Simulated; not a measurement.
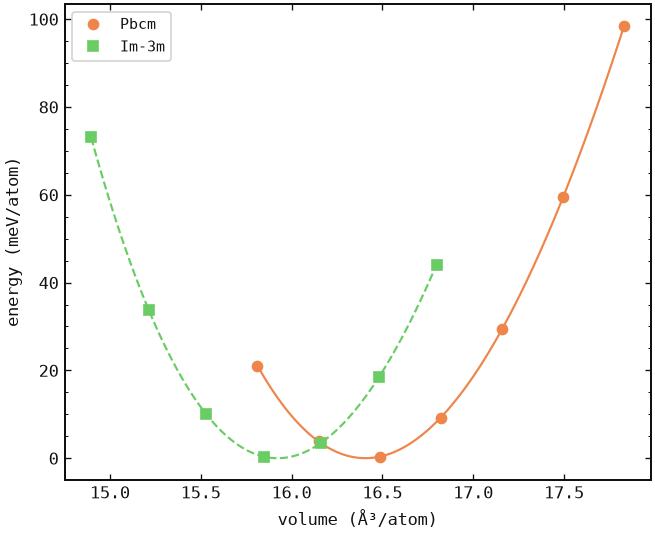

The picture above shows the energy against volume, with one curve for each structure, for W. Each energy curve has its own zero, so the curves don't rank the structures.

How it was computed, with an electronic-structure code: plane-wave DFT, no spin polarisation; energies at scaled volumes of the given cell, shape and fractions fixed, counted from the fit's minimum, third-order Birch-Murnaghan fit. Level: r2SCAN.

- occupations: Fermi–Dirac
- smearing width: 0.05 eV
- potentials: built-in PAW
- wave cutoff: 500 eV
- density cutoff: 2000 eV

Settings that differ: Pbcm: k mesh 9×6×6; Im-3m: k mesh 12×12×12.

Question: Order the curves by fitted equilibrium volume, smallest first.

Answer: Im-3m 15.923, Pbcm 16.406 Å³/atom.

Question: Order the curves by fitted bulk modulus, smallest first.

Answer: Pbcm 294.5, Im-3m 319.2 GPa.

Note: the atomic fractions, and in a volume scan the shape, are frozen while scaling, which makes layered, chain and framework solids too stiff.

The computed values:

Pbcm:
```tsv
volume (Å³/atom)	energy (meV/atom)
15.81	21.02
16.15	3.81
16.49	0.35
16.82	9.27
17.16	29.34
17.49	59.43
17.83	98.52
```

Im-3m:
```tsv
volume (Å³/atom)	energy (meV/atom)
14.90	73.08
15.21	33.83
15.53	10.02
15.85	0.34
16.16	3.55
16.48	18.50
16.80	44.06
```

Run times: of two timed runs behind this (r2SCAN equation of state), the shorter took 13 s of wall time and the longer 83 s, on 1 to 2 threads of Arm Neoverse V1 or Intel Xeon at 2.3 GHz. The hosts were shared with other jobs. The program was a development build.
